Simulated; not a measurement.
## YbTl$_{3}$: an electron-density study

Space group Pm-3m; the calculation finds a residual pressure of about 7 GPa at this fixed cell. The f shell is treated without a Hubbard term, which puts its levels too near the Fermi level and can give the wrong valence.

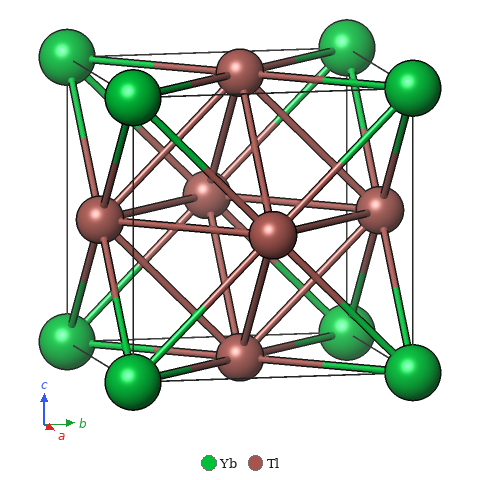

The conventional cell.

Input

```
crystal:
  lattice:
    - [4.613, 0.0, 0.0]
    - [0.0, 4.613, 0.0]
    - [0.0, 0.0, 4.613]
  atoms:
    - { symbol: Yb, position: [0.0, 0.0, 0.0] }
    - { symbol: Tl, position: [0.0, 0.5, 0.5] }
    - { symbol: Tl, position: [0.5, 0.0, 0.5] }
    - { symbol: Tl, position: [0.5, 0.5, 0.0] }
basis:
  ecutwfc: 420
  fft_grid_basis: typed
kpoints:
  mp_grid: { grid: [8, 8, 8] }
hamiltonian:
  xc: pbe
scf:
  occupations: { method: gaussian, width: 0.05 }
output:
  forces: true
  stress: true
  eigenvalues: true
  bader: true
  write_density: true
  volumetric_format: npy
  elf: true
```

Run with:

```sh
dft run input.yaml --threads 2 --pin off --max-ram 5120MiB --backend cpu --events-out ev --progress --plain --runs-dir out
```

The picture shows the conventional cell (a = 4.61 Å, b = 4.61 Å, c = 4.61 Å, α = 90.00°, β = 90.00°, γ = 90.00°).

Theory: DFT PBE, scalar-relativistic, plane waves, PAW.

Core electrons are frozen (PAW), so the maps are meaningful between the atoms, not at the nuclei.

### 1. Bonding charge

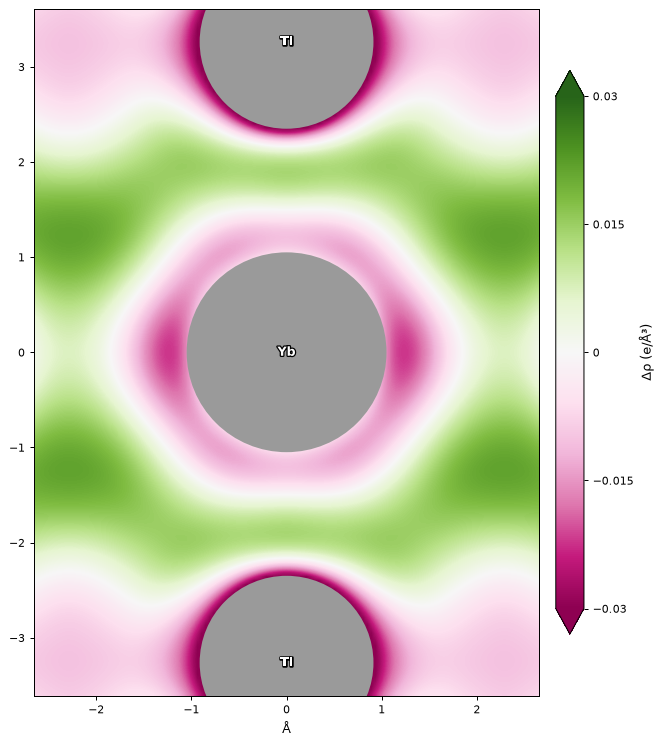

Density of the crystal less the sum of free-atom densities: a map on the (101) plane of the conventional cell, with grey discs over the atomic cores. Cores are masked to 1.0 Å (Yb) and 0.9 Å (Tl).

**What does the deformation density say about the bonding?**

Tl–Tl (3.26 Å): Δρ is +0.017 e/Å³ at the midpoint (this contact isn't in the plane drawn).
Tl–Yb (3.26 Å): Δρ is +0.006 e/Å³ at the midpoint.
Over the whole cell, outside the masked cores, the largest gain, 0.02 e/Å³, lies 1.7 Å from a thallium nucleus, and the largest loss lies at the edge of the masked core of Tl.
In all about 0.16 e an atom is rearranged against the free atoms.

### 2. States by energy

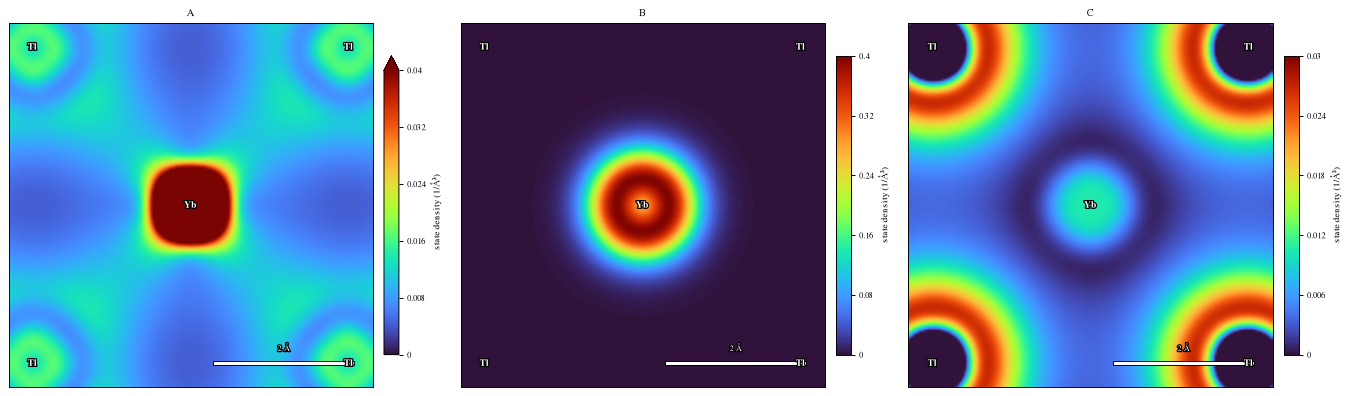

YbTl$_{3}$: densities of the states in three energy windows, on the (100) plane of the conventional cell.

**Match the panels to the energy ranges (zero at the Fermi level): −23.94 to −23.85 eV, −10.4 to −6.9 eV and 0.0 to +1.2 eV.**

Panel A: 0.0 to +1.2 eV, the empty states just over the Fermi level, mainly Tl 6p (50 %), Yb 5d (25 %) and Tl 6s (15 %).
Panel B: −23.94 to −23.85 eV, a separate group of bands (semicore or deep states), mainly Yb 5p (over 95 %).
Panel C: −10.4 to −6.9 eV, the lower third of the occupied valence band, mainly Tl 6s (50 %), Tl 6p (30 %) and Yb 5d (10 %).
The characters are Löwdin shares on a minimal set of atomic orbitals. At the bottom of an sp band the diffuse p orbitals of such a set take a share of s-like charge between the atoms, so the p share there is overstated.

### 3. Moving an atom

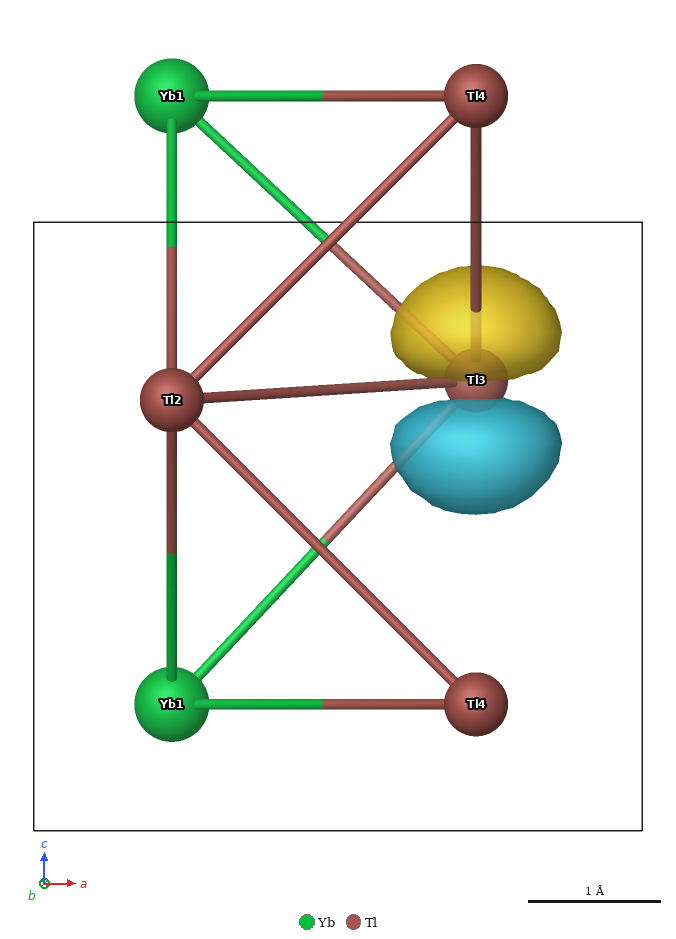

YbTl$_{3}$: one atom of the 4-atom cell (and its periodic copies) was moved a little. Density after less density before, yellow at +0.5 and cyan at −0.5 e/Å³, seen along the b axis; cell a = 4.61 Å, b = 4.61 Å, c = 4.61 Å, α = 90.00°, β = 90.00°, γ = 90.00°. The lobes lie largely inside the PAW sphere, where the density is a smoothed one.

**Which atom moved, and which way?**

Tl3 moved towards the yellow lobe, upwards in the picture. In the run the shift was 0.15 Å along [0 0 1] in the axes of the cell drawn.

**What restoring force does the calculation give for this move?**

The force on it changes by 0.60 eV/Å along the move, against it: a stiffness of about 4 eV/Å² for this sublattice shift.

### 4. Taking out a sublattice

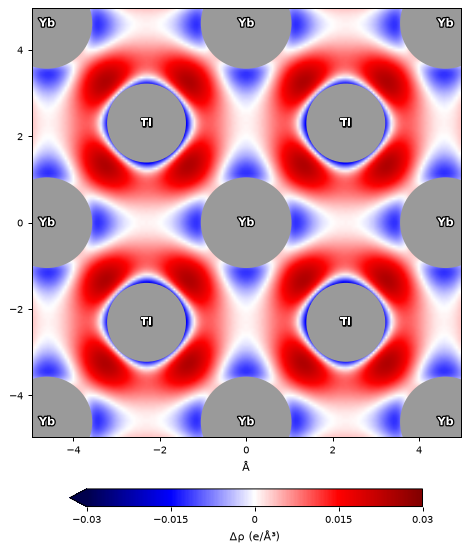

Density of the crystal less the densities of its Tl sublattice and of the rest (Yb), each computed alone with the atoms in place (the rest without spin, the Tl sublattice without): a map on the (100) plane of the conventional cell, with grey discs over the atomic cores. Cores are masked to 1.0 Å (Yb) and 0.9 Å (Tl).

**Which way does charge flow, and where does it go?**

Over the whole cell, outside the masked cores, the largest gain, 0.02 e/Å³, lies 1.4 Å from a thallium nucleus and 1.9 Å from an ytterbium one, and the largest loss lies at the edge of the masked core of Tl.
About 0.2 e is rearranged for each Tl atom.
By Bader's partition Tl carries −0.41 e, so it takes electrons from the rest. Among metals such charges hang on how the charge between the atoms is shared out.

**What is E(crystal) − E(Tl sublattice) − E(rest) for each Tl atom?**

E(crystal) − E(Tl sublattice) − E(rest) is −0.7 eV for each Tl atom (negative: bound). The references are the frozen sublattices, not the elements, so this isn't a formation energy. A moment in a sublattice run without spin would make it less negative.

### 5. Change of volume

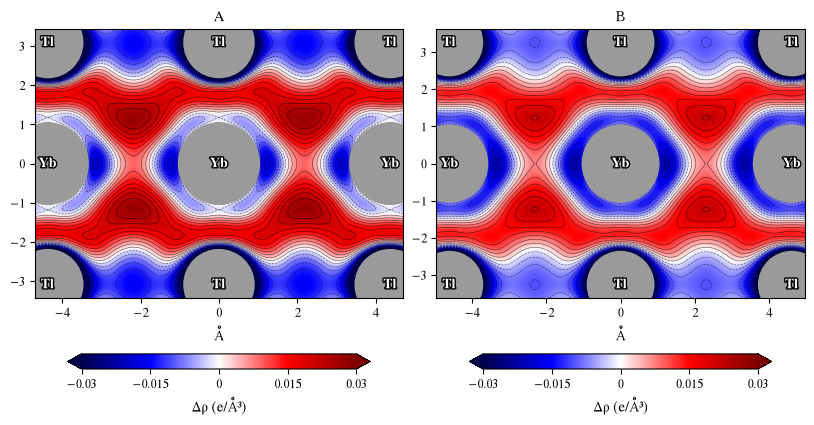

YbTl$_{3}$: deformation density on the (101) plane of the conventional cell at two volumes, with the same fractional coordinates and one colour scale. Grey discs cover the cores.

**Which panel is the larger cell, by how much, and what changes?**

B is the larger cell: A has 85 % of the volume of B.
From B to A, Tl–Yb goes from 3.26 to 3.09 Å, and Δρ at its midpoint from +0.006 to +0.012 e/Å³.
The pressure is 7 GPa in B and 23 GPa in A.
The rearranged charge is 0.16 e an atom in B and 0.17 e in A.

### 6. Putting it together

The two pressures give a mean stiffness −ΔP/Δln V of about 99 GPa over this range, with the atoms held at their fractional positions.

Run times: 10 s (base cell), 3.6 s (state densities), 38 s (moved atom), 2.5 s (the rest), 4.9 s (sublattice Tl) and 10 s (scaled cell), on 2 threads of Arm Neoverse V1, on a shared host.
